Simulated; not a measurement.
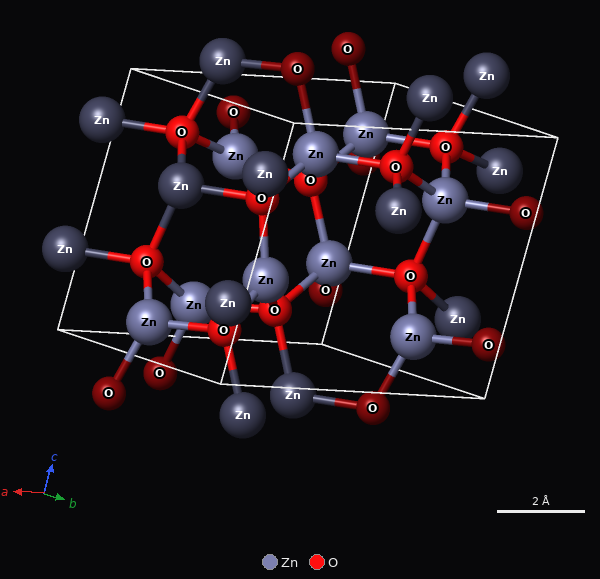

**Figure 1.** The input geometry (ball-and-stick view of the cell of the calculation, seen at an oblique angle; neighbours outside the cell are drawn fainter). Near neighbours in the crystal (not all of them lie inside the picture): Zn has 3 O at 1.90 to 1.95 Å; Zn has 4 O at 1.97 to 2.02 Å; O has 4 Zn at 1.90 to 2.02 Å.

**Run report: Zn₈O₇ (charge +2), nudged elastic band (part 1 of 3)**

- system: Zn₈O₇ (defect cell, 15 atoms in the cell, total charge +2)
- method: DFT PBE, scalar-relativistic, plane waves, PAW, no spin polarisation

The structure derives from an entry of the Crystallography Open Database. It belongs to a series of runs on one base structure; here: band between the two ends.

Output:
```
Warning: neb: disabling space-group detection — the band's intermediate images generally break the endpoint symmetry, so no spatial operation reduces the k-mesh or symmetrises the density, except that a semilocal band can use its path's symmetry ahead of convergence; time reversal is kept, so that k and −k are solved as one point where they differ and the mesh holds both, and exact exchange and, on two spinor components, a DFT+U term hold to it where the run has them: on two components no moment then forms, and a state that bears one, which a typed moment (crystal.atoms[].spin; refused beside efield: under a hybrid functional) reaches, can lie lower, under hf by electronvolts; crystal.symmetry.detect: false (a key that needs symmetry detection or time reversal refuses this as the deck is read) with time_reversal: false beside it drops time reversal too
Engine: dft, x86_64-unknown-linux-gnu
Pseudopotentials: kind: paw
Pseudopotential: Zn, paw, valence charge 12, recommended cutoff 420 eV (normal), Zn.paw
Pseudopotential: O, paw, valence charge 6, recommended cutoff 420 eV (normal), O.paw
Functional definition: PBE
  parameter kappa = 0.804
  parameter beta = 0.06672455060314922
  exchange = pbe_x(kappa = kappa, mu = beta*pi^2/3)
  correlation = pbe_c(beta = beta)
parallel-image band execution: 2 concurrent image workers
NEB image 0
Crystal: 15 atoms, lattice volume = 197.202 Å³
Basis set: ecut = 420 eV, 3817 PW (Γ), exchange–correlation on 90×90×90 points (8 copies of the dense FFT grid, shifted against one another)
Bands: 83, of which v1, the nominal top of the filled ones, is band 68 counted from 1 (67 counted from 0)
Symmetry: 1 space group operations
k-points: 36 of 64 (time reversal used)
Non-local potential: Zn, projectors of the file, l = 0: 2, l = 1: 2, l = 2: 3, l = 3: 1
Non-local potential: O, projectors of the file, l = 0: 2, l = 1: 2, l = 2: 1
PAW form: soft (Blöchl's): semilocal exchange-correlation on the pseudo side does not see the compensation charge
PAW one-centre angular grid: Zn, 590 points (default); XC on 64 Gauss nodes
PAW one-centre angular grid: O, 110 points (default); XC on 64 Gauss nodes
Initial density: superposition of atomic densities (neutral atoms scaled as one to the charged cell's electrons: chi_scale 0, normalization atom), corrected by the library's trained network
Initial wavefunctions: pseudopotential atomic-orbital guess
Functional: x = pbe(κ = 0.804, μ = 0.2195149727645171), c = pbe(β = 0.06672455060314922)
SCF iter   1: F=—  HF=-30543.971377 eV  |F-HF|=—  |Δ(HF+E_count)|=         —  Δρ=7.73e-2  dr2=8.49e0  ethr=1.77e-3  ⟨swp⟩=6.0  Hψ=10909  notcnv=0  defer=18
preconditioner: auto → Resta (q_TF=auto, 2.564 Å⁻¹)  ε∞=6.6  [insulator: Δε(μ)=1.259 eV  Ē_g=13.004 eV  σ=0.050 eV  W_gap=1.00  n_scr=58 (ndim 8)  ℏωp=30.8 eV  f_vac=0.032  D(μ)=0.00/eV (n_scr^D=0)  ε∞_Penn≈6.6]
SCF iter   2: F=—  HF=-30541.291360 eV  |F-HF|=—  |Δ(HF+E_count)|=    2.68e0  Δρ=1.43e-2  dr2=1.10e0  ethr=1.77e-3  ⟨swp⟩=2.0  Hψ=5876  notcnv=0  defer=317
SCF iter   3: F=—  HF=-30540.792656 eV  |F-HF|=—  |Δ(HF+E_count)|=   4.99e-1  Δρ=1.29e-2  dr2=6.47e-1  ethr=8.07e-4  ⟨swp⟩=2.0  Hψ=5872  notcnv=0  defer=320
SCF iter   4: F=—  HF=-30540.655943 eV  |F-HF|=—  |Δ(HF+E_count)|=   1.37e-1  Δρ=7.79e-3  dr2=1.34e-1  ethr=4.76e-4  ⟨swp⟩=2.6  Hψ=5117  notcnv=0  defer=320
SCF iter   5: F=—  HF=-30540.668053 eV  |F-HF|=—  |Δ(HF+E_count)|=   1.21e-2  Δρ=5.05e-3  dr2=4.74e-2  ethr=9.87e-5  ⟨swp⟩=2.2  Hψ=5809  notcnv=0  defer=316
SCF iter   6: F=—  HF=-30540.663161 eV  |F-HF|=—  |Δ(HF+E_count)|=   4.89e-3  Δρ=1.48e-3  dr2=5.08e-3  ethr=3.49e-5  ⟨swp⟩=2.1  Hψ=5131  notcnv=0  defer=316
SCF iter   7: F=—  HF=-30540.666437 eV  |F-HF|=—  |Δ(HF+E_count)|=   3.28e-3  Δρ=1.35e-3  dr2=2.37e-3  ethr=3.74e-6  ⟨swp⟩=2.0  Hψ=5026  notcnv=0  defer=316
SCF iter   8: F=—  HF=-30540.665883 eV  |F-HF|=—  |Δ(HF+E_count)|=   5.54e-4  Δρ=5.59e-4  dr2=4.59e-4  ethr=1.74e-6  ⟨swp⟩=2.0  Hψ=4891  notcnv=0  defer=316
SCF iter   9: F=—  HF=-30540.665806 eV  |F-HF|=—  |Δ(HF+E_count)|=   7.73e-5  Δρ=9.05e-5  dr2=1.87e-5  ethr=3.37e-7  ⟨swp⟩=2.1  Hψ=4809  notcnv=0  defer=316
SCF iter  10: F=—  HF=-30540.665864 eV  |F-HF|=—  |Δ(HF+E_count)|=   5.82e-5  Δρ=1.10e-4  dr2=2.06e-5  ethr=1.37e-8  ⟨swp⟩=2.0  Hψ=5304  notcnv=0  defer=316
SCF iter  11: F=—  HF=-30540.665864 eV  |F-HF|=—  |Δ(HF+E_count)|=   2.65e-7  Δρ=6.33e-5  dr2=5.61e-6  ethr=1.37e-8  ⟨swp⟩=2.0  Hψ=5142  notcnv=0  defer=316
SCF iter  12: F=—  HF=-30540.665862 eV  |F-HF|=—  |Δ(HF+E_count)|=   1.57e-6  Δρ=1.06e-5  dr2=2.46e-7  ethr=4.13e-9  ⟨swp⟩=2.0  Hψ=4887  notcnv=0  defer=316
SCF iter  13: F=-30540.665863 eV  HF=-30540.665863 eV  |F-HF|=2.02e-8  |Δ(HF+E_count)|=   4.17e-7  Δρ=4.65e-6  dr2=3.75e-8  ethr=7.35e-11  ⟨swp⟩=4.0  Hψ=10426  notcnv=0
SCF 1 converged in 13 iterations: F = -30540.665863 eV  dr2 = 3.75e-8
  greatest PAW one-centre occupation: 0.988 electrons in one spin orbital (limit 2), on the Zn atom at site 4 (counted from 0), in its partial waves of l = 2
NSCF: frozen V_eff on 36 k-points
NEB image 6
SCF iter   1: F=—  HF=-30543.971305 eV  |F-HF|=—  |Δ(HF+E_count)|=         —  Δρ=7.73e-2  dr2=8.49e0  ethr=1.77e-3  ⟨swp⟩=6.0  Hψ=10907  notcnv=0  defer=19
preconditioner: auto → Resta (q_TF=auto, 2.564 Å⁻¹)  ε∞=6.6  [insulator: Δε(μ)=1.259 eV  Ē_g=13.004 eV  σ=0.050 eV  W_gap=1.00  n_scr=58 (ndim 8)  ℏωp=30.8 eV  f_vac=0.033  D(μ)=0.00/eV (n_scr^D=0)  ε∞_Penn≈6.6]
SCF iter   2: F=—  HF=-30541.291330 eV  |F-HF|=—  |Δ(HF+E_count)|=    2.68e0  Δρ=1.43e-2  dr2=1.10e0  ethr=1.77e-3  ⟨swp⟩=2.0  Hψ=5876  notcnv=0  defer=317
SCF iter   3: F=—  HF=-30540.792622 eV  |F-HF|=—  |Δ(HF+E_count)|=   4.99e-1  Δρ=1.29e-2  dr2=6.47e-1  ethr=8.07e-4  ⟨swp⟩=2.0  Hψ=5872  notcnv=0  defer=320
SCF iter   4: F=—  HF=-30540.655906 eV  |F-HF|=—  |Δ(HF+E_count)|=   1.37e-1  Δρ=7.79e-3  dr2=1.34e-1  ethr=4.76e-4  ⟨swp⟩=2.6  Hψ=5117  notcnv=0  defer=320
SCF iter   5: F=—  HF=-30540.668030 eV  |F-HF|=—  |Δ(HF+E_count)|=   1.21e-2  Δρ=5.05e-3  dr2=4.74e-2  ethr=9.87e-5  ⟨swp⟩=2.2  Hψ=5810  notcnv=0  defer=316
SCF iter   6: F=—  HF=-30540.663127 eV  |F-HF|=—  |Δ(HF+E_count)|=   4.90e-3  Δρ=1.48e-3  dr2=5.08e-3  ethr=3.49e-5  ⟨swp⟩=2.2  Hψ=5132  notcnv=0  defer=316
SCF iter   7: F=—  HF=-30540.666409 eV  |F-HF|=—  |Δ(HF+E_count)|=   3.28e-3  Δρ=1.35e-3  dr2=2.37e-3  ethr=3.73e-6  ⟨swp⟩=2.0  Hψ=5026  notcnv=0  defer=316
SCF iter   8: F=—  HF=-30540.665854 eV  |F-HF|=—  |Δ(HF+E_count)|=   5.55e-4  Δρ=5.58e-4  dr2=4.58e-4  ethr=1.74e-6  ⟨swp⟩=2.0  Hψ=4891  notcnv=0  defer=316
SCF iter   9: F=—  HF=-30540.665776 eV  |F-HF|=—  |Δ(HF+E_count)|=   7.81e-5  Δρ=9.06e-5  dr2=1.87e-5  ethr=3.37e-7  ⟨swp⟩=2.1  Hψ=4809  notcnv=0  defer=316
SCF iter  10: F=—  HF=-30540.665864 eV  |F-HF|=—  |Δ(HF+E_count)|=   8.80e-5  Δρ=1.10e-4  dr2=2.08e-5  ethr=1.37e-8  ⟨swp⟩=2.0  Hψ=5304  notcnv=0  defer=316
SCF iter  11: F=—  HF=-30540.665864 eV  |F-HF|=—  |Δ(HF+E_count)|=   2.81e-7  Δρ=6.33e-5  dr2=5.61e-6  ethr=1.37e-8  ⟨swp⟩=2.0  Hψ=5142  notcnv=0  defer=316
SCF iter  12: F=—  HF=-30540.665862 eV  |F-HF|=—  |Δ(HF+E_count)|=   1.57e-6  Δρ=1.05e-5  dr2=2.45e-7  ethr=4.13e-9  ⟨swp⟩=2.0  Hψ=4887  notcnv=0  defer=316
SCF iter  13: F=-30540.665863 eV  HF=-30540.665863 eV  |F-HF|=2.09e-8  |Δ(HF+E_count)|=   4.16e-7  Δρ=4.62e-6  dr2=3.69e-8  ethr=7.35e-11  ⟨swp⟩=4.0  Hψ=10426  notcnv=0
SCF 2 converged in 13 iterations: F = -30540.665863 eV  dr2 = 3.69e-8
[... from here on the iterations of each SCF are left out, up to the last one ...]
NSCF: frozen V_eff on 36 k-points
NEB end point (image 0): max|allowed force component| = 7.369e-3 eV/Å (the criterion of neb.relax_end_points is 1.000e-2)
NEB end point (image 6): max|allowed force component| = 7.369e-3 eV/Å (the criterion of neb.relax_end_points is 1.000e-2)
NEB image 1
preconditioner: auto → Resta (q_TF=auto, 2.564 Å⁻¹)  ε∞=6.7  [insulator: Δε(μ)=0.873 eV  Ē_g=12.933 eV  σ=0.050 eV  W_gap=1.00  n_scr=58 (ndim 8)  ℏωp=30.8 eV  f_vac=0.024  D(μ)=0.00/eV (n_scr^D=0)  ε∞_Penn≈6.7]
SCF 3 converged in 13 iterations: F = -30539.344630 eV  dr2 = 6.84e-8
NEB image 2
preconditioner: auto → Resta (q_TF=auto, 2.564 Å⁻¹)  ε∞=6.7  [insulator: Δε(μ)=0.105 eV  Ē_g=12.889 eV  σ=0.050 eV  W_gap=0.83  n_scr=58 (ndim 8)  ℏωp=30.8 eV  f_vac=0.019  D(μ)=0.48/eV (n_scr^D=0)  ε∞_Penn≈6.7]
preconditioner: auto → LDOS  [insulator: Δε(μ)=0.557 eV  Ē_g=11.967 eV  σ=0.050 eV  W_gap=0.79  n_scr=58 (ndim 8)  ℏωp=30.8 eV  f_vac=0.021  D(μ)=1.46/eV (n_scr^D=2)  ε∞_Penn≈7.6  β→1.0]
SCF 4 converged in 15 iterations: F = -30535.956509 eV  dr2 = 5.38e-8
NEB image 3
preconditioner: auto → LDOS  [insulator: Δε(μ)=0.746 eV  Ē_g=12.899 eV  σ=0.050 eV  W_gap=0.73  n_scr=58 (ndim 8)  ℏωp=30.8 eV  f_vac=0.020  D(μ)=1.43/eV (n_scr^D=2)  ε∞_Penn≈6.7  β→1.0]
SCF 5 converged in 15 iterations: F = -30533.659864 eV  dr2 = 2.80e-8
NEB image 4
preconditioner: auto → Resta (q_TF=auto, 2.564 Å⁻¹)  ε∞=6.7  [insulator: Δε(μ)=0.147 eV  Ē_g=12.901 eV  σ=0.050 eV  W_gap=0.96  n_scr=58 (ndim 8)  ℏωp=30.8 eV  f_vac=0.024  D(μ)=0.11/eV (n_scr^D=0)  ε∞_Penn≈6.7]
SCF 6 converged in 14 iterations: F = -30535.960787 eV  dr2 = 7.43e-8
NEB image 5
preconditioner: auto → Resta (q_TF=auto, 2.564 Å⁻¹)  ε∞=6.7  [insulator: Δε(μ)=0.805 eV  Ē_g=12.941 eV  σ=0.050 eV  W_gap=1.00  n_scr=58 (ndim 8)  ℏωp=30.8 eV  f_vac=0.030  D(μ)=0.00/eV (n_scr^D=0)  ε∞_Penn≈6.7]
SCF 7 converged in 14 iterations: F = -30539.337263 eV  dr2 = 2.70e-8
NEB iter   1: max|band force component| = 2.191e1 eV/Å  barrier→ = 7.0060 eV  barrier← = 7.0060 eV  Δτ_max = 0.1703 Å  (97 SCF iters)
NEB image 1
Initial density: handed on by an earlier stage of this run
Initial wavefunctions: those handed on with the density
preconditioner: auto → Resta (q_TF=auto, 2.564 Å⁻¹)  ε∞=8.0  [insulator: Δε(μ)=0.075 eV  Ē_g=11.694 eV  σ=0.050 eV  W_gap=0.71  n_scr=58 (ndim 8)  ℏωp=30.8 eV  f_vac=0.099  D(μ)=0.42/eV (n_scr^D=0)  ε∞_Penn≈8.0]
SCF 8 converged in 10 iterations: F = -30539.848740 eV  dr2 = 9.30e-8
NEB image 2
preconditioner: auto → Resta (q_TF=auto, 2.564 Å⁻¹)  ε∞=8.0  [insulator: Δε(μ)=0.712 eV  Ē_g=11.667 eV  σ=0.050 eV  W_gap=0.52  n_scr=58 (ndim 8)  ℏωp=30.8 eV  f_vac=0.078  D(μ)=1.18/eV (n_scr^D=0)  ε∞_Penn≈8.0]
preconditioner: auto → Kerker (q_TF=auto, 2.564 Å⁻¹)  [metal: Δε(μ)=0.043 eV  Ē_g=11.620 eV  σ=0.050 eV  W_gap=0.40  n_scr=58 (ndim 8)  ℏωp=30.8 eV  f_vac=0.078  D(μ)=1.15/eV (n_scr^D=0)]
SCF 9 converged in 13 iterations: F = -30538.167403 eV  dr2 = 2.80e-8
NEB image 3
preconditioner: auto → Kerker (q_TF=auto, 2.564 Å⁻¹)  [metal: Δε(μ)=0.038 eV  Ē_g=11.654 eV  σ=0.050 eV  W_gap=0.37  n_scr=58 (ndim 8)  ℏωp=30.8 eV  f_vac=0.064  D(μ)=1.06/eV (n_scr^D=0)]
SCF 10 converged in 13 iterations: F = -30537.642018 eV  dr2 = 6.96e-8
NEB image 4
preconditioner: auto → Kerker (q_TF=auto, 2.564 Å⁻¹)  [metal: Δε(μ)=0.042 eV  Ē_g=11.643 eV  σ=0.050 eV  W_gap=0.43  n_scr=58 (ndim 8)  ℏωp=30.8 eV  f_vac=0.076  D(μ)=0.86/eV (n_scr^D=0)]
SCF 11 converged in 13 iterations: F = -30538.458768 eV  dr2 = 3.49e-8
NEB image 5
preconditioner: auto → Kerker (q_TF=auto, 2.564 Å⁻¹)  [metal: Δε(μ)=0.047 eV  Ē_g=11.666 eV  σ=0.050 eV  W_gap=0.48  n_scr=58 (ndim 8)  ℏωp=30.8 eV  f_vac=0.098  D(μ)=0.81/eV (n_scr^D=0)]
preconditioner: auto → Resta (q_TF=auto, 2.564 Å⁻¹)  ε∞=8.0  [insulator: Δε(μ)=0.051 eV  Ē_g=11.657 eV  σ=0.050 eV  W_gap=0.51  n_scr=58 (ndim 8)  ℏωp=30.8 eV  f_vac=0.098  D(μ)=0.79/eV (n_scr^D=0)  ε∞_Penn≈8.0]
SCF 12 converged in 10 iterations: F = -30539.823295 eV  dr2 = 8.30e-8
NEB iter   2: max|band force component| = 8.046e0 eV/Å  barrier→ = 3.0238 eV  barrier← = 3.0238 eV  Δτ_max = 0.1977 Å  (59 SCF iters)
[... from here on the SCF iterations and repeated set-up lines of each step are left out, up to the last step ...]
NEB image 1
SCF 13 converged in 11 iterations: F = -30540.305256 eV  dr2 = 3.15e-8
NEB image 2
SCF 14 converged in 12 iterations: F = -30539.157186 eV  dr2 = 5.43e-8
NEB image 3
SCF 15 converged in 11 iterations: F = -30539.028290 eV  dr2 = 7.06e-8
NEB image 4
SCF 16 converged in 11 iterations: F = -30539.647188 eV  dr2 = 3.88e-8
NEB image 5
SCF 17 converged in 11 iterations: F = -30540.148946 eV  dr2 = 1.03e-8
NEB iter   3: max|band force component| = 3.793e0 eV/Å  barrier→ = 1.6376 eV  barrier← = 1.6376 eV  Δτ_max = 0.1976 Å  (56 SCF iters)
NEB image 1
SCF 18 converged in 9 iterations: F = -30540.352885 eV  dr2 = 3.74e-8
NEB image 2
SCF 19 converged in 10 iterations: F = -30539.583248 eV  dr2 = 5.55e-8
NEB image 3
SCF 20 converged in 11 iterations: F = -30539.463971 eV  dr2 = 3.59e-8
NEB image 4
SCF 21 converged in 11 iterations: F = -30539.911507 eV  dr2 = 1.20e-8
NEB image 5
SCF 22 converged in 9 iterations: F = -30540.119857 eV  dr2 = 4.72e-8
NEB iter   4: max|band force component| = 1.797e0 eV/Å  barrier→ = 1.2019 eV  barrier← = 1.2019 eV  Δτ_max = 0.1264 Å  (50 SCF iters)
NEB image 1
SCF 23 converged in 9 iterations: F = -30540.361169 eV  dr2 = 2.33e-8
NEB image 2
SCF 24 converged in 10 iterations: F = -30539.745861 eV  dr2 = 8.15e-8
NEB image 3
SCF 25 converged in 10 iterations: F = -30539.568936 eV  dr2 = 8.68e-8
NEB image 4
SCF 26 converged in 10 iterations: F = -30540.022070 eV  dr2 = 8.62e-8
NEB image 5
SCF 27 converged in 9 iterations: F = -30540.090302 eV  dr2 = 3.73e-8
NEB iter   5: max|band force component| = 8.271e-1 eV/Å  barrier→ = 1.0969 eV  barrier← = 1.0969 eV  Δτ_max = 0.0576 Å  (48 SCF iters)
NEB image 1
SCF 28 converged in 7 iterations: F = -30540.366691 eV  dr2 = 4.38e-8
NEB image 2
SCF 29 converged in 9 iterations: F = -30539.772298 eV  dr2 = 4.09e-8
NEB image 3
SCF 30 converged in 9 iterations: F = -30539.655227 eV  dr2 = 5.20e-8
NEB image 4
SCF 31 converged in 9 iterations: F = -30540.049011 eV  dr2 = 2.71e-8
NEB image 5
SCF 32 converged in 8 iterations: F = -30540.088811 eV  dr2 = 7.04e-8
NEB iter   6: max|band force component| = 4.422e-1 eV/Å  barrier→ = 1.0106 eV  barrier← = 1.0106 eV  Δτ_max = 0.0370 Å  (42 SCF iters)
NEB image 1
SCF 33 converged in 7 iterations: F = -30540.360560 eV  dr2 = 9.21e-8
NEB image 2
SCF 34 converged in 9 iterations: F = -30539.798696 eV  dr2 = 1.77e-8
NEB image 3
SCF 35 converged in 9 iterations: F = -30539.682144 eV  dr2 = 3.86e-8
NEB image 4
SCF 36 converged in 8 iterations: F = -30540.052457 eV  dr2 = 3.00e-8
NEB image 5
SCF 37 converged in 8 iterations: F = -30540.089411 eV  dr2 = 1.36e-8
NEB iter   7: max|band force component| = 2.091e-1 eV/Å  barrier→ = 0.9837 eV  barrier← = 0.9837 eV  Δτ_max = 0.2000 Å  (41 SCF iters)
NEB image 1
SCF 38 converged in 8 iterations: F = -30540.366779 eV  dr2 = 4.97e-8
NEB image 2
SCF 39 converged in 10 iterations: F = -30539.825120 eV  dr2 = 9.56e-8
NEB image 3
SCF 40 converged in 13 iterations: F = -30539.241016 eV  dr2 = 9.81e-8
NEB image 4
SCF 41 converged in 13 iterations: F = -30539.383587 eV  dr2 = 1.60e-8
NEB image 5
SCF 42 converged in 9 iterations: F = -30540.092686 eV  dr2 = 4.39e-8
NEB iter   8: max|band force component| = 1.769e0 eV/Å  barrier→ = 1.4248 eV  barrier← = 1.4248 eV  Δτ_max = 0.1009 Å  (53 SCF iters)
NEB image 1
SCF 43 converged in 7 iterations: F = -30540.374945 eV  dr2 = 2.90e-8
NEB image 2
SCF 44 converged in 8 iterations: F = -30539.828199 eV  dr2 = 6.87e-8
NEB image 3
SCF 45 converged in 11 iterations: F = -30539.604393 eV  dr2 = 2.00e-8
NEB image 4
SCF 46 converged in 13 iterations: F = -30539.848449 eV  dr2 = 2.55e-8
NEB image 5
SCF 47 converged in 8 iterations: F = -30540.106048 eV  dr2 = 9.81e-8
NEB iter   9: max|band force component| = 9.391e-1 eV/Å  barrier→ = 1.0615 eV  barrier← = 1.0615 eV  Δτ_max = 0.1376 Å  (47 SCF iters)
NEB image 1
SCF 48 converged in 8 iterations: F = -30540.341072 eV  dr2 = 3.79e-8
NEB image 2
SCF 49 converged in 9 iterations: F = -30539.815350 eV  dr2 = 4.16e-8
NEB image 3
SCF 50 converged in 11 iterations: F = -30539.666595 eV  dr2 = 1.52e-8
NEB image 4
SCF 51 converged in 11 iterations: F = -30540.022994 eV  dr2 = 2.06e-8
NEB image 5
SCF 52 converged in 9 iterations: F = -30540.079693 eV  dr2 = 3.02e-8
NEB iter  10: max|band force component| = 4.127e-1 eV/Å  barrier→ = 0.9993 eV  barrier← = 0.9993 eV  Δτ_max = 0.0582 Å  (48 SCF iters)
NEB image 1
SCF 53 converged in 7 iterations: F = -30540.344767 eV  dr2 = 4.43e-8
NEB image 2
SCF 54 converged in 8 iterations: F = -30539.824102 eV  dr2 = 9.02e-8
NEB image 3
SCF 55 converged in 9 iterations: F = -30539.669168 eV  dr2 = 5.58e-8
NEB image 4
SCF 56 converged in 9 iterations: F = -30540.046992 eV  dr2 = 5.41e-8
NEB image 5
SCF 57 converged in 8 iterations: F = -30540.091517 eV  dr2 = 3.99e-8
NEB iter  11: max|band force component| = 1.003e-1 eV/Å  barrier→ = 0.9967 eV  barrier← = 0.9967 eV  Δτ_max = 0.0199 Å  (41 SCF iters)
NEB image 1
preconditioner: auto → Resta (q_TF=auto, 2.564 Å⁻¹)  ε∞=8.0  [insulator: Δε(μ)=0.174 eV  Ē_g=11.689 eV  σ=0.050 eV  W_gap=0.99  n_scr=58 (ndim 8)  ℏωp=30.8 eV  f_vac=0.109  D(μ)=0.03/eV (n_scr^D=0)  ε∞_Penn≈8.0]
SCF 58 converged in 7 iterations: F = -30540.334315 eV  dr2 = 3.57e-8
NEB image 2
preconditioner: auto → Resta (q_TF=auto, 2.564 Å⁻¹)  ε∞=8.0  [insulator: Δε(μ)=0.284 eV  Ē_g=11.650 eV  σ=0.050 eV  W_gap=1.00  n_scr=58 (ndim 8)  ℏωp=30.8 eV  f_vac=0.104  D(μ)=0.00/eV (n_scr^D=0)  ε∞_Penn≈8.0]
SCF 59 converged in 8 iterations: F = -30539.825901 eV  dr2 = 2.38e-8
NEB image 3
preconditioner: auto → Resta (q_TF=auto, 2.564 Å⁻¹)  ε∞=8.1  [insulator: Δε(μ)=0.053 eV  Ē_g=11.572 eV  σ=0.050 eV  W_gap=0.55  n_scr=58 (ndim 8)  ℏωp=30.8 eV  f_vac=0.097  D(μ)=0.53/eV (n_scr^D=0)  ε∞_Penn≈8.1]
SCF 60 converged in 8 iterations: F = -30539.669126 eV  dr2 = 4.74e-8
NEB image 4
preconditioner: auto → Resta (q_TF=auto, 2.564 Å⁻¹)  ε∞=8.0  [insulator: Δε(μ)=0.121 eV  Ē_g=11.644 eV  σ=0.050 eV  W_gap=0.91  n_scr=58 (ndim 8)  ℏωp=30.8 eV  f_vac=0.095  D(μ)=0.17/eV (n_scr^D=0)  ε∞_Penn≈8.0]
SCF 61 converged in 7 iterations: F = -30540.048137 eV  dr2 = 5.30e-8
NEB image 5
iter 1 solved again at ethr=5.38e-7 eV; its pass at ethr=3.10e-3 eV (dr2=7.32e-4 eV) is discarded
SCF iter   1: F=—  HF=-30540.089004 eV  |F-HF|=—  |Δ(HF+E_count)|=         —  Δρ=8.88e-4  dr2=7.51e-4  ethr=5.38e-7  ⟨swp⟩=2.0  Hψ=9110  notcnv=0
preconditioner: auto → Resta (q_TF=auto, 2.564 Å⁻¹)  ε∞=8.0  [insulator: Δε(μ)=0.057 eV  Ē_g=11.654 eV  σ=0.050 eV  W_gap=0.56  n_scr=58 (ndim 8)  ℏωp=30.8 eV  f_vac=0.099  D(μ)=0.79/eV (n_scr^D=0)  ε∞_Penn≈8.0]
SCF iter   2: F=—  HF=-30540.088734 eV  |F-HF|=—  |Δ(HF+E_count)|=   2.70e-4  Δρ=4.30e-4  dr2=1.80e-4  ethr=5.38e-7  ⟨swp⟩=2.0  Hψ=5169  notcnv=0
SCF iter   3: F=—  HF=-30540.088671 eV  |F-HF|=—  |Δ(HF+E_count)|=   6.34e-5  Δρ=1.29e-4  dr2=2.93e-5  ethr=1.33e-7  ⟨swp⟩=2.0  Hψ=5184  notcnv=0
SCF iter   4: F=—  HF=-30540.088664 eV  |F-HF|=—  |Δ(HF+E_count)|=   6.53e-6  Δρ=3.08e-5  dr2=1.99e-6  ethr=2.16e-8  ⟨swp⟩=2.0  Hψ=5221  notcnv=0
SCF iter   5: F=—  HF=-30540.088665 eV  |F-HF|=—  |Δ(HF+E_count)|=   9.64e-7  Δρ=2.28e-5  dr2=9.13e-7  ethr=1.47e-9  ⟨swp⟩=2.0  Hψ=5221  notcnv=0
SCF iter   6: F=-30540.088665 eV  HF=-30540.088665 eV  |F-HF|=1.58e-8  |Δ(HF+E_count)|=   1.70e-7  Δρ=5.25e-6  dr2=9.40e-8  ethr=7.35e-11  ⟨swp⟩=2.9  Hψ=11959  notcnv=0
SCF 62 converged in 6 iterations: F = -30540.088665 eV  dr2 = 9.40e-8
NEB image 1
NSCF: frozen V_eff on 36 k-points
NEB image 2
NSCF: frozen V_eff on 36 k-points
NEB image 4
NSCF: frozen V_eff on 36 k-points
NEB image 5
NSCF: frozen V_eff on 36 k-points
NEB image 3
NSCF: frozen V_eff on 36 k-points
the band table was solved once a step of the walk had ended and its energy, with any forces and stress, was formed, with the checks that follow a solve (10702 applications of the Hamiltonian). They found nothing against the state; the energy, forces and stress were not computed again (output.eigenvalues in the input reference)
NEB iter  12: max|band force component| = 3.137e-2 eV/Å  barrier→ = 0.9967 eV  barrier← = 0.9967 eV  Δτ_max = 0.0000 Å  (36 SCF iters)
```

The PBE path search behind this (15 atoms in its input) took 17 min on 4 threads of Intel Xeon Platinum 8259CL (Skylake/Cascade Lake), with a peak memory of 2.5 GiB. The command was `dft run input.yaml --threads 4 --pin off --max-ram 9216MiB --backend cpu --events-out ev --progress --plain --runs-dir out`. The host was shared, and the program was a development build.
